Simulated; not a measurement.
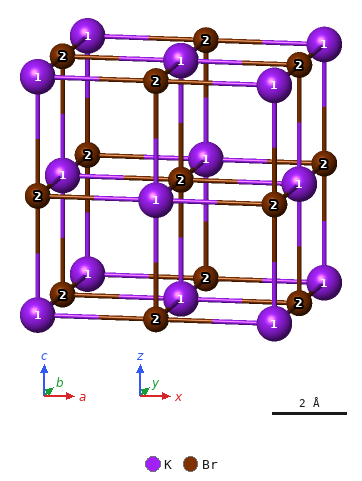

Energy scan for a crystal of KBr (Fm-3m), in which the cell is strained equally along x and y and separately along z, with the atoms kept at their fractional coordinates. x, y and z are the Cartesian axes of the input. The picture shows the reference cell. Style: ball-and-stick. Shown: the conventional cell (4 times the calculation's cell), slightly off an axis. Lengths and directions refer to the drawn axes.

The calculation used DFT PBE, scalar-relativistic, plane waves, PAW. (plane-wave cutoff 420 eV; k-point mesh 6 × 6 × 6; occupations gaussian; smearing width 0.05 eV; no spin polarisation). Energies (free energies at the smearing named) are counted from the cell as listed in its source, which wasn't relaxed.

```xyz
2
Lattice="0.0000 3.2925 3.2925 3.2925 0.0000 3.2925 3.2925 3.2925 0.0000" Properties=species:S:1:pos:R:3 pbc="T T T"
K     0.0000    0.0000    0.0000
Br    3.2925    3.2925    3.2925
```

**What energies does the calculation give on a grid with rows −0.080, −0.040, 0.000, 0.040, 0.080 and columns −0.080, −0.040, 0.000, 0.040, 0.080 (strain along x and y; strain along z)?**

Rows: strain along x and y; columns: strain along z; values in meV/atom.

```tsv
	−0.080	−0.040	0.000	0.040	0.080
−0.080	191.6	143.8	120.6	112.3	112.7
−0.040	97.8	53.6	33.9	28.9	32.4
0.000	56.3	16.0	0.0	−1.5	5.4
0.040	47.3	11.0	−1.2	1.0	11.3
0.080	57.9	25.6	17.3	23.2	37.0
```

In pairs of (strain along x and y; strain along z): the lowest computed point lies at (0.000, 0.040) (−1.5 meV/atom), the highest at (−0.080, −0.080) (191.6 meV/atom). The valley is tilted: raising the in-plane strain is made harder by raising the strain along z. Over the ranges scanned the energy rises more along the first axis, the in-plane strain. The pressure runs from −1.6 GPa at (0.080, 0.080) to 8.5 GPa at (−0.080, −0.080).

As a map, interpolated between the computed points (dots):

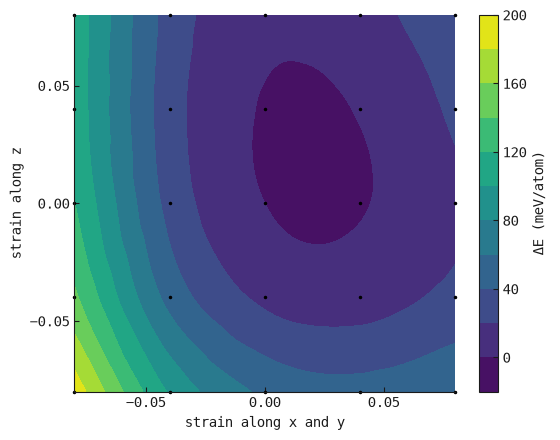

Time and hardware: 25 of the runs behind this (PBE single point; inputs of 2 atoms) took 0.79 to 2.5 s of wall time each (median 1.5 s), on one thread of Arm Neoverse V2. Launch command: `dft run input.yaml --threads 1 --pin off --max-ram 2560MiB --backend cpu --events-out ev --progress --plain --runs-dir out`. The hosts were shared, and the program was a development build.
